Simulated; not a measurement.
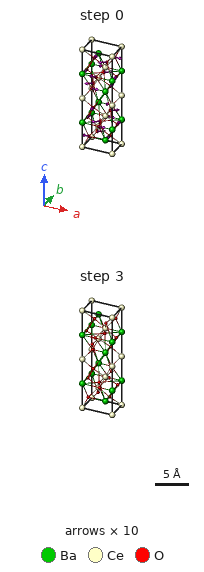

The structure of a crystal of BaCeO₃ (set up in R-3c) before (top) and after (bottom) a relaxation, at one scale. The purple arrows give the displacements, magnified 10 times.

A ball-and-stick model of the conventional cell (3 times the calculation's cell), seen slightly off an axis. Lengths and directions refer to the drawn axes.

All numbers below come from DFT, PBE, plane-wave PAW, default files, scalar-relativistic.

Input
```yaml
crystal:
  lattice:
    - [3.1308955024, 1.8076233611, 5.0999993233]
    - [-3.1308955024, 1.8076233611, 5.0999993233]
    - [0.0, -3.6152467222, 5.0999993233]
  atoms:
    - { symbol: Ba, position: [0.25, 0.25, 0.25] }
    - { symbol: Ba, position: [0.75, 0.75, 0.75] }
    - { symbol: Ce, position: [0.0, 0.0, 0.0] }
    - { symbol: Ce, position: [0.5, 0.5, 0.5] }
    - { symbol: O, position: [0.79914, 0.70086, 0.25] }
    - { symbol: O, position: [0.25, 0.79914, 0.70086] }
    - { symbol: O, position: [0.70086, 0.25, 0.79914] }
    - { symbol: O, position: [0.20086, 0.29914, 0.75] }
    - { symbol: O, position: [0.75, 0.20086, 0.29914] }
    - { symbol: O, position: [0.29914, 0.75, 0.20086] }
kpoints:
  mp_grid: { grid: [4, 4, 4] }
scf:
  occupations: { method: fermi_dirac, width: 0.02 }
hamiltonian:
  xc: pbe
  pseudopotentials: { kind: paw }
output:
  forces: true
  stress: true
  populations: true
  efg:
    quadrupole_moments_barn: { Ba: 0.236, O: -0.02558 }
    contact_densities: true
relax:
  f_tol: 0.02
  max_steps: 60
```

Launched with:
```bash
dft run input.yaml --threads 1 --pin off --max-ram 3072MiB --backend cpu --events-out ev --progress --plain --runs-dir out
```

### Summarise the run.

Over 3 geometry steps the energy falls by 14.6 meV per atom. The largest force component goes from 0.27 to 0.00041 eV/Å. The largest moves, 0.15 Å, are those of O5, O6, O7, O8, O9 and O10. O8 goes along −a. Ba and Ce stay in place. The cell doesn't change. Near-neighbour distances that change, for instance: Ba1–O5 3.439 → 3.584 Å, Ba1–O5 (another image) 2.823 → 2.677 Å, Ce3–O10 2.233 → 2.258 Å, Ba1–O10 3.141 → 3.158 Å. Bond angles that change, for instance: Ce3–O9–Ce4 164.2° → 156.8°, Ba1–O9–Ba1 168.8° → 163.5°, Ba2–O9–Ce3 97.9° → 101.6°. The space group stays R-3c (No. 167).

Limits of the set-up: 4f states are treated without a Hubbard U.

Run time: the run behind this (10 atoms in its input) needed 41 s (wall time) on one thread of Intel Xeon Platinum 8488C (Sapphire Rapids). The host was shared, so the time is rough. The program was a development build.
